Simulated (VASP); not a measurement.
**Geometry relaxation of TiZnO₃ (part 3 of 4)**

TiZnO₃ (R-3, 10 atoms in the cell); Kohn-Sham DFT of a periodic cell, PBEsol, VASP PAW PBE potentials, recommended, no spin polarisation (VASP 6.6.1); cutoff 600 eV, 6×6×6 k-mesh, Gaussian smearing of 0.03 eV. The structure derives from a Materials Project entry.

Geometry of the input (Å; fractional positions):
```
2.5646  1.4807  4.6946
-2.5646  1.4807  4.6946
0.0000  -2.9613  4.6946
Ti 0.1456  0.1456  0.1456
Ti 0.8544  0.8544  0.8544
Zn 0.3607  0.3607  0.3607
Zn 0.6393  0.6393  0.6393
O  0.4368  0.7765  0.0505
O  0.0505  0.4368  0.7765
O  0.7765  0.0505  0.4368
O  0.5632  0.2235  0.9495
O  0.2235  0.9495  0.5632
O  0.9495  0.5632  0.2235
```

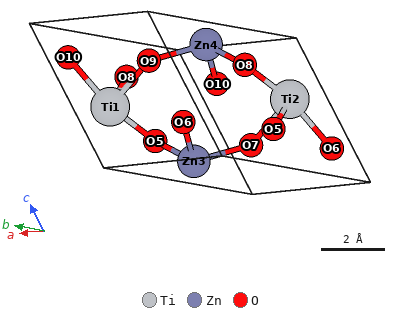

Figure 1. The geometry at step 3 of the log (ball-and-stick view of the reduced cell, seen at an oblique angle; atoms are numbered from 1 in the order of the input).

**Parts of OUTCAR, continued**
```
 k-point     1 :       0.0000    0.0000    0.0000
  band No.  band energies     occupation
      1     -52.5458      2.00000
      2     -52.4889      2.00000
      3     -29.0905      2.00000
      4     -29.0905      2.00000
      5     -28.9398      2.00000
      6     -28.8443      2.00000
      7     -28.8235      2.00000
      8     -28.8235      2.00000
      9     -14.5007      2.00000
     10     -13.0205      2.00000
     11     -13.0205      2.00000
     12     -12.8375      2.00000
     13     -12.7873      2.00000
     14     -12.7873      2.00000
     15      -2.4260      2.00000
     16      -1.7105      2.00000
     17      -1.7105      2.00000
     18      -1.6528      2.00000
     19      -1.6528      2.00000
     20      -1.3268      2.00000
     21      -1.1075      2.00000
     22      -1.1075      2.00000
     23      -1.0805      2.00000
     24      -1.0805      2.00000
     25      -0.8865      2.00000
     26      -0.2851      2.00000
     27      -0.1119      2.00000
     28      -0.1119      2.00000
     29       0.2926      2.00000
     30       0.3916      2.00000
     31       0.3916      2.00000
     32       0.8731      2.00000
     33       0.8731      2.00000
     34       1.1483      2.00000
     35       1.3617      2.00000
     36       1.9043      2.00000
     37       1.9043      2.00000
     38       2.8276      2.00000
     39       2.8381      2.00000
     40       2.8381      2.00000
     41       3.1385      2.00000
     42       3.1385      2.00000
     43       6.7183      0.00000
     44       7.1351      0.00000
     45       7.1351      0.00000
     46       7.1773      0.00000
     47       7.3645      0.00000
     48       7.3645      0.00000
     49       8.2127      0.00000
     50       9.5889      0.00000

 k-point     2 :       0.1667    0.0000    0.0000
  band No.  band energies     occupation
      1     -52.5424      2.00000
      2     -52.4923      2.00000
      3     -29.0978      2.00000
      4     -29.0818      2.00000
      5     -28.9305      2.00000
      6     -28.8674      2.00000
      7     -28.8228      2.00000
      8     -28.8129      2.00000
      9     -14.3840      2.00000
     10     -13.0748      2.00000
     11     -13.0367      2.00000
     12     -12.9103      2.00000
     13     -12.8233      2.00000
     14     -12.7453      2.00000
     15      -2.3632      2.00000
     16      -1.7228      2.00000
     17      -1.6744      2.00000
     18      -1.6219      2.00000
     19      -1.5884      2.00000
     20      -1.5311      2.00000
     21      -1.2027      2.00000
     22      -1.1199      2.00000
     23      -1.0807      2.00000
     24      -0.9800      2.00000
     25      -0.8829      2.00000
     26      -0.4449      2.00000
     27      -0.3638      2.00000
     28       0.0373      2.00000
     29       0.1296      2.00000
     30       0.4280      2.00000
     31       0.6732      2.00000
     32       0.8308      2.00000
     33       0.9414      2.00000
     34       1.3362      2.00000
     35       1.6628      2.00000
     36       1.9158      2.00000
     37       2.0897      2.00000
     38       2.3389      2.00000
     39       2.7089      2.00000
     40       2.9255      2.00000
     41       2.9936      2.00000
     42       3.2483      2.00000
     43       6.6352      0.00000
     44       6.9195      0.00000
     45       7.1356      0.00000
     46       7.2920      0.00000
     47       7.3635      0.00000
     48       7.3786      0.00000
     49       8.6957      0.00000
     50       9.4390      0.00000

 k-point     3 :       0.3333    0.0000    0.0000
  band No.  band energies     occupation
      1     -52.5338      2.00000
      2     -52.5009      2.00000
      3     -29.1112      2.00000
      4     -29.0603      2.00000
      5     -28.9114      2.00000
      6     -28.9032      2.00000
      7     -28.8296      2.00000
      8     -28.8002      2.00000
      9     -14.0703      2.00000
     10     -13.2093      2.00000
     11     -13.1636      2.00000
     12     -13.0263      2.00000
     13     -12.8285      2.00000
     14     -12.7197      2.00000
     15      -2.2386      2.00000
     16      -1.8422      2.00000
     17      -1.6707      2.00000
     18      -1.6272      2.00000
     19      -1.5712      2.00000
     20      -1.4265      2.00000
     21      -1.2820      2.00000
     22      -1.1510      2.00000
     23      -1.1029      2.00000
     24      -1.0027      2.00000
     25      -0.8417      2.00000
     26      -0.5918      2.00000
     27      -0.5279      2.00000
     28      -0.0277      2.00000
     29       0.2551      2.00000
     30       0.5063      2.00000
     31       0.6136      2.00000
     32       0.8349      2.00000
     33       1.1546      2.00000
     34       1.3593      2.00000
     35       1.7079      2.00000
     36       2.0617      2.00000
     37       2.1943      2.00000
     38       2.3749      2.00000
     39       2.6341      2.00000
     40       2.8774      2.00000
     41       2.9907      2.00000
     42       3.1905      2.00000
     43       6.5183      0.00000
     44       6.6640      0.00000
     45       7.0319      0.00000
     46       7.2129      0.00000
     47       7.4478      0.00000
     48       7.5310      0.00000
     49       9.1074      0.00000
     50       9.4367      0.00000

 k-point     4 :       0.5000    0.0000    0.0000
  band No.  band energies     occupation
      1     -52.5269      2.00000
      2     -52.5078      2.00000
      3     -29.1174      2.00000
      4     -29.0455      2.00000
      5     -28.9274      2.00000
      6     -28.8945      2.00000
      7     -28.8377      2.00000
      8     -28.7946      2.00000
      9     -13.7436      2.00000
     10     -13.5063      2.00000
     11     -13.2037      2.00000
     12     -13.0537      2.00000
     13     -12.8122      2.00000
     14     -12.7209      2.00000
     15      -2.0797      2.00000
     16      -2.0606      2.00000
     17      -1.6648      2.00000
     18      -1.6332      2.00000
     19      -1.4745      2.00000
     20      -1.4628      2.00000
     21      -1.2828      2.00000
     22      -1.1880      2.00000
     23      -1.1508      2.00000
     24      -0.8667      2.00000
     25      -0.7385      2.00000
     26      -0.7248      2.00000
     27      -0.4455      2.00000
     28      -0.1184      2.00000
     29       0.3072      2.00000
     30       0.4445      2.00000
     31       0.6162      2.00000
     32       0.7201      2.00000
     33       1.1929      2.00000
     34       1.3476      2.00000
     35       1.5286      2.00000
     36       1.8972      2.00000
     37       2.4724      2.00000
     38       2.7079      2.00000
     39       2.7634      2.00000
     40       2.8271      2.00000
     41       2.9702      2.00000
     42       3.1007      2.00000
     43       6.4214      0.00000
     44       6.5956      0.00000
     45       6.9127      0.00000
     46       7.1927      0.00000
     47       7.5246      0.00000
     48       7.5667      0.00000
     49       9.0472      0.00000
     50       9.4262      0.00000

 k-point     5 :       0.1667    0.1667    0.0000
  band No.  band energies     occupation
      1     -52.5424      2.00000
      2     -52.4923      2.00000
      3     -29.0981      2.00000
      4     -29.0817      2.00000
      5     -28.9311      2.00000
      6     -28.8672      2.00000
      7     -28.8226      2.00000
      8     -28.8127      2.00000
      9     -14.3562      2.00000
     10     -13.0637      2.00000
     11     -13.0557      2.00000
     12     -12.9071      2.00000
     13     -12.8207      2.00000
     14     -12.7802      2.00000
     15      -2.3094      2.00000
     16      -1.7539      2.00000
     17      -1.7393      2.00000
     18      -1.6185      2.00000
     19      -1.5883      2.00000
     20      -1.4473      2.00000
     21      -1.3003      2.00000
     22      -1.1458      2.00000
     23      -1.0150      2.00000
     24      -0.9899      2.00000
     25      -0.8471      2.00000
     26      -0.4762      2.00000
     27      -0.2114      2.00000
     28      -0.0439      2.00000
     29       0.0966      2.00000
     30       0.5514      2.00000
     31       0.7592      2.00000
     32       0.8663      2.00000
     33       0.9267      2.00000
     34       1.2768      2.00000
     35       1.5092      2.00000
     36       1.9063      2.00000
     37       2.0703      2.00000
     38       2.3732      2.00000
     39       2.6163      2.00000
     40       2.8614      2.00000
     41       3.0771      2.00000
     42       3.2080      2.00000
     43       6.6168      0.00000
     44       6.9670      0.00000
     45       7.1073      0.00000
     46       7.3070      0.00000
     47       7.3475      0.00000
     48       7.4023      0.00000
     49       8.7534      0.00000
     50       9.4267      0.00000

 [... the levels of 18 k-points are left out ...]

 k-point    24 :       0.5000    0.3333    0.1667
  band No.  band energies     occupation
      1     -52.5362      2.00000
      2     -52.4985      2.00000
      3     -29.1111      2.00000
      4     -29.0633      2.00000
      5     -28.9213      2.00000
      6     -28.8930      2.00000
      7     -28.8269      2.00000
      8     -28.8009      2.00000
      9     -13.9316      2.00000
     10     -13.2876      2.00000
     11     -13.0800      2.00000
     12     -12.9946      2.00000
     13     -12.9549      2.00000
     14     -12.8082      2.00000
     15      -2.0887      2.00000
     16      -1.9638      2.00000
     17      -1.8415      2.00000
     18      -1.5444      2.00000
     19      -1.4447      2.00000
     20      -1.3855      2.00000
     21      -1.2885      2.00000
     22      -1.2200      2.00000
     23      -1.1398      2.00000
     24      -0.9947      2.00000
     25      -0.6843      2.00000
     26      -0.6037      2.00000
     27      -0.1512      2.00000
     28       0.0549      2.00000
     29       0.3402      2.00000
     30       0.5027      2.00000
     31       0.7796      2.00000
     32       0.9674      2.00000
     33       0.9880      2.00000
     34       1.3542      2.00000
     35       1.4429      2.00000
     36       1.9087      2.00000
     37       2.1155      2.00000
     38       2.2552      2.00000
     39       2.2998      2.00000
     40       2.7232      2.00000
     41       2.9641      2.00000
     42       3.0617      2.00000
     43       6.5328      0.00000
     44       6.9789      0.00000
     45       7.0571      0.00000
     46       7.2936      0.00000
     47       7.3184      0.00000
     48       7.4894      0.00000
     49       8.7907      0.00000
     50       9.4137      0.00000

 [... further k-points ...]

------------------------ aborting loop because EDIFF is reached ----------------------------------------

  FORCE on cell =-STRESS in cart. coord.  units (eV):
  Direction    XX          YY          ZZ          XY          YZ          ZX
  --------------------------------------------------------------------------------------
  -------------------------------------------------------------------------------------
  Total       -0.0589153     -0.0589153     -0.0363071     -0.0000005      0.0000000      0.0000000
  in kB       -0.9209198     -0.9209198     -0.5675249     -0.0000078      0.0000000      0.0000000
  external PRESSURE =      -0.8031215 kB  Pullay stress =       0.0000000 kB

 VOLUME and BASIS-vectors are now :
 -----------------------------------------------------------------------------
  energy-cutoff  :      600.00
  volume of cell :      102.50
      direct lattice vectors                 reciprocal lattice vectors
     2.533240584  1.462567169  4.610767350     0.197375645  0.113954884  0.072294546
    -2.533240615  1.462567116  4.610767350    -0.197375647  0.113954880  0.072294546
     0.000000031 -2.925134284  4.610767350     0.000000002 -0.227909765  0.072294546

 POSITION                                       TOTAL-FORCE (eV/Angst)
 -----------------------------------------------------------------------------------
      0.00000      0.00000      2.02146        -0.000000      0.000000     -0.008681
      0.00000      0.00000     11.81084         0.000000     -0.000000      0.008681
      0.00000      0.00000      4.98692         0.000000      0.000000      0.004180
      0.00000     -0.00000      8.84538        -0.000000      0.000000     -0.004180
     -0.85317      1.62606      5.82149        -0.002899     -0.000156     -0.001096
     -0.98163     -1.55190      5.82149         0.001585     -0.002433     -0.001096
      1.83480     -0.07417      5.82149         0.001315      0.002589     -0.001096
      0.85317     -1.62606      8.01081         0.002899      0.000156      0.001096
     -1.83480      0.07417      8.01081        -0.001315     -0.002589      0.001096
      0.98163      1.55190      8.01081        -0.001585      0.002433      0.001096
 -----------------------------------------------------------------------------------
    total drift:                                0.000000     -0.000000      0.000000

  FREE ENERGIE OF THE ION-ELECTRON SYSTEM (eV)
  ---------------------------------------------------
  free  energy   TOTEN  =       -75.6106749301 eV

  energy  without entropy=      -75.6106749301  energy(sigma->0) =      -75.61067493

 reached required accuracy - stopping structural energy minimisation
```

**CONTCAR**
```
TiZnO3
   1.00000000000000
     2.5332405841370336    1.4625671685368700    4.6107673503020115
    -2.5332406147527697    1.4625671155088578    4.6107673503020115
     0.0000000306157369   -2.9251342840457277    4.6107673503020115
  Ti              Zn              O
     2     2     6
Direct
     0.1461406985684451    0.1461406985684451    0.1461406985684451
     0.8538593014315548    0.8538593014315548    0.8538593014315548
     0.3605269514538796    0.3605269514538796    0.3605269514538796
     0.6394730485461205    0.6394730485461205    0.6394730485461205
     0.4377650799674753    0.7745545664505643    0.0502663019775283
     0.0502663019775283    0.4377650799674753    0.7745545664505642
     0.7745545664505643    0.0502663019775282    0.4377650799674754
     0.5622349200325247    0.2254454335494356    0.9497336980224715
     0.2254454335494356    0.9497336980224717    0.5622349200325246
     0.9497336980224715    0.5622349200325246    0.2254454335494356

  0.00000000E+00  0.00000000E+00  0.00000000E+00
  0.00000000E+00  0.00000000E+00  0.00000000E+00
  0.00000000E+00  0.00000000E+00  0.00000000E+00
  0.00000000E+00  0.00000000E+00  0.00000000E+00
  0.00000000E+00  0.00000000E+00  0.00000000E+00
  0.00000000E+00  0.00000000E+00  0.00000000E+00
  0.00000000E+00  0.00000000E+00  0.00000000E+00
  0.00000000E+00  0.00000000E+00  0.00000000E+00
  0.00000000E+00  0.00000000E+00  0.00000000E+00
  0.00000000E+00  0.00000000E+00  0.00000000E+00
```

**Trajectory as extended XYZ (Å, eV, eV/Å), 10 frames, from step=0 to step=9**
```
10
Lattice="2.5646 1.4807 4.6946 -2.5646 1.4807 4.6946 0.0000 -2.9613 4.6946" Properties=species:S:1:pos:R:3:forces:R:3 step=0 energy=-75.50344
Ti    0.0000    0.0000    2.0506    0.0000   0.0000   0.0142
Ti    0.0000    0.0000   12.0332    0.0000   0.0000  -0.0142
Zn    0.0000    0.0000    5.0797    0.0000   0.0000   0.0047
Zn    0.0000    0.0000    9.0042    0.0000   0.0000  -0.0047
O    -0.8712    1.6469    5.9327   -0.0445   0.0145   0.0856
O    -0.9906   -1.5779    5.9327    0.0097  -0.0458   0.0856
O     1.8618   -0.0690    5.9327    0.0348   0.0313   0.0856
O     0.8712   -1.6469    8.1511    0.0445  -0.0145  -0.0856
O    -1.8618    0.0690    8.1511   -0.0348  -0.0313  -0.0856
O     0.9906    1.5779    8.1511   -0.0097   0.0458  -0.0856
10
Lattice="2.5006 1.4437 4.5875 -2.5006 1.4437 4.5875 0.0000 -2.8874 4.5875" Properties=species:S:1:pos:R:3:forces:R:3 step=1 energy=-75.49672
Ti    0.0000    0.0000    2.0045    0.0000   0.0000   0.3399
Ti    0.0000    0.0000   11.7581    0.0000   0.0000  -0.3399
Zn    0.0000    0.0000    4.9641    0.0000   0.0000  -0.0452
Zn    0.0000    0.0000    8.7985    0.0000   0.0000   0.0452
O    -0.8515    1.6064    5.8014    0.4719  -0.0807  -0.4762
O    -0.9654   -1.5406    5.8014   -0.1660   0.4490  -0.4762
O     1.8170   -0.0658    5.8014   -0.3059  -0.3683  -0.4762
O     0.8515   -1.6064    7.9611   -0.4719   0.0807   0.4762
O    -1.8170    0.0658    7.9611    0.3059   0.3683   0.4762
O     0.9654    1.5406    7.9611    0.1660  -0.4490   0.4762
10
Lattice="2.5326 1.4622 4.6411 -2.5326 1.4622 4.6411 0.0000 -2.9244 4.6411" Properties=species:S:1:pos:R:3:forces:R:3 step=2 energy=-75.59868
Ti    0.0000    0.0000    2.0276    0.0000   0.0000   0.1687
Ti    0.0000    0.0000   11.8957    0.0000   0.0000  -0.1687
Zn    0.0000    0.0000    5.0219    0.0000   0.0000  -0.0186
Zn    0.0000    0.0000    8.9014    0.0000   0.0000   0.0186
O    -0.8613    1.6266    5.8671    0.1974  -0.0297  -0.1770
O    -0.9780   -1.5593    5.8671   -0.0730   0.1858  -0.1770
O     1.8394   -0.0674    5.8671   -0.1244  -0.1561  -0.1770
O     0.8613   -1.6266    8.0562   -0.1974   0.0297   0.1770
O    -1.8394    0.0674    8.0562    0.1244   0.1561   0.1770
O     0.9780    1.5593    8.0562    0.0730  -0.1858   0.1770
10
Lattice="2.5301 1.4607 4.6233 -2.5301 1.4607 4.6233 0.0000 -2.9215 4.6233" Properties=species:S:1:pos:R:3:forces:R:3 step=3 energy=-75.60996
Ti    0.0000    0.0000    2.0271    0.0000   0.0000  -0.0010
Ti    0.0000    0.0000   11.8427    0.0000   0.0000   0.0010
Zn    0.0000    0.0000    5.0018    0.0000   0.0000  -0.0217
Zn    0.0000    0.0000    8.8680    0.0000   0.0000   0.0217
O    -0.8520    1.6238    5.8371   -0.0073   0.0068   0.0128
O    -0.9802   -1.5497    5.8371   -0.0023  -0.0097   0.0128
O     1.8322   -0.0740    5.8371    0.0096   0.0029   0.0128
O     0.8520   -1.6238    8.0327    0.0073  -0.0068  -0.0128
O    -1.8322    0.0740    8.0327   -0.0096  -0.0029  -0.0128
O     0.9802    1.5497    8.0327    0.0023   0.0097  -0.0128
10
Lattice="2.5301 1.4607 4.6233 -2.5301 1.4607 4.6233 0.0000 -2.9215 4.6233" Properties=species:S:1:pos:R:3:forces:R:3 step=4 energy=-75.60996
Ti    0.0000    0.0000    2.0271    0.0000   0.0000   0.0001
Ti    0.0000    0.0000   11.8428    0.0000   0.0000  -0.0001
Zn    0.0000    0.0000    5.0019    0.0000   0.0000  -0.0218
Zn    0.0000    0.0000    8.8681    0.0000   0.0000   0.0218
O    -0.8520    1.6238    5.8372   -0.0066   0.0068   0.0126
O    -0.9802   -1.5498    5.8372   -0.0025  -0.0091   0.0126
O     1.8322   -0.0740    5.8372    0.0092   0.0024   0.0126
O     0.8520   -1.6238    8.0327    0.0066  -0.0068  -0.0126
O    -1.8322    0.0740    8.0327   -0.0092  -0.0024  -0.0126
O     0.9802    1.5498    8.0327    0.0025   0.0091  -0.0126
10
Lattice="2.5318 1.4618 4.6157 -2.5318 1.4618 4.6157 0.0000 -2.9235 4.6157" Properties=species:S:1:pos:R:3:forces:R:3 step=5 energy=-75.61056
Ti    0.0000    0.0000    2.0241    0.0000   0.0000  -0.0078
Ti    0.0000    0.0000   11.8230    0.0000   0.0000   0.0078
Zn    0.0000    0.0000    4.9927    0.0000   0.0000  -0.0047
Zn    0.0000    0.0000    8.8544    0.0000   0.0000   0.0047
O    -0.8526    1.6252    5.8279   -0.0037   0.0001   0.0001
O    -0.9811   -1.5510    5.8279    0.0018  -0.0033   0.0001
O     1.8337   -0.0742    5.8279    0.0020   0.0032   0.0001
O     0.8526   -1.6252    8.0192    0.0037  -0.0001  -0.0001
O    -1.8337    0.0742    8.0192   -0.0020  -0.0032  -0.0001
O     0.9811    1.5510    8.0192   -0.0018   0.0033  -0.0001
10
Lattice="2.5327 1.4623 4.6119 -2.5327 1.4623 4.6119 0.0000 -2.9246 4.6119" Properties=species:S:1:pos:R:3:forces:R:3 step=6 energy=-75.61064
Ti    0.0000    0.0000    2.0225    0.0000   0.0000  -0.0120
Ti    0.0000    0.0000   11.8131    0.0000   0.0000   0.0120
Zn    0.0000    0.0000    4.9880    0.0000   0.0000   0.0040
Zn    0.0000    0.0000    8.8476    0.0000   0.0000  -0.0040
O    -0.8529    1.6259    5.8232   -0.0018  -0.0034  -0.0065
O    -0.9816   -1.5516    5.8232    0.0038   0.0001  -0.0065
O     1.8345   -0.0743    5.8232   -0.0020   0.0032  -0.0065
O     0.8529   -1.6259    8.0124    0.0018   0.0034   0.0065
O    -1.8345    0.0743    8.0124    0.0020  -0.0032   0.0065
O     0.9816    1.5516    8.0124   -0.0038  -0.0001   0.0065
```

Run time: the PBEsol cell relaxation behind this (10 atoms in its input) took 7.6 min (wall time) on 4 MPI ranks of Intel Xeon Platinum 8488C (Sapphire Rapids). Launch command: `mpirun -np 4 vasp_std > vasp.out`. The host was shared with other jobs, which can slow a run.
